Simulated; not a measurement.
System: rocksalt AgI, space group Fm-3m, 2 atoms in the primitive cell.

```xyz
2
Lattice="0.0000 3.0845 3.0845 3.0845 0.0000 3.0845 3.0845 3.0845 0.0000" Properties=species:S:1:pos:R:3 pbc="T T T"
I     3.0845    3.0845    3.0845
Ag    0.0000    0.0000    0.0000
```

Computed with an electronic-structure code: PBEsol, PAW data sets made for the crystal, no spin polarisation, no spin-orbit coupling, 8×8×8 k mesh, Fermi-Dirac smearing of 0.05 eV.

Predict the main features of the band structure. The path is Γ–X–W–K–Γ–L–U–W.

A semiconductor. The gap along this path is 0.63 eV and indirect, from the valence-band top at L to the conduction-band bottom at X; the smallest direct gap is 2.13 eV, at Γ. Two bands meet at the valence-band top at L: it is doubly degenerate (spin aside). The top valence band spans 2.3 eV and the lowest conduction band 3.7 eV. The direct gaps are 3.28 eV at L, 2.98 eV at X and 4.90 eV at W.

Spin-orbit coupling is left out, which matters for I. LDA, GGA and most meta-GGA functionals understate gaps. The cell is at −3 GPa in this functional. The usual form of AgI is wurtzite or zincblende.

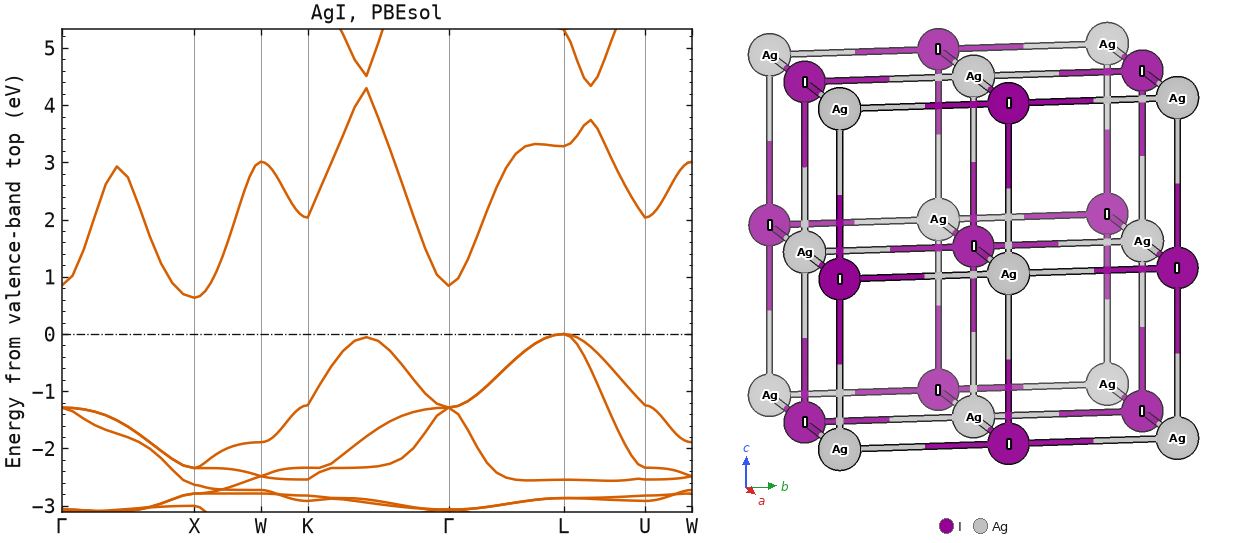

Band structure, beside the structure. Energies are counted from the top of the valence band. The path runs straight from each named point to the next.

Run time: the PBEsol band structure behind this (2 atoms in its input) took 12 s of wall time on one thread of Arm Neoverse V2, with a peak memory of 0.52 GiB. Command: `dft run input.yaml --threads 1 --pin off --max-ram 3072MiB --backend cpu --events-out ev --progress --plain --runs-dir out`. The host was shared with other jobs. The program was a development build.
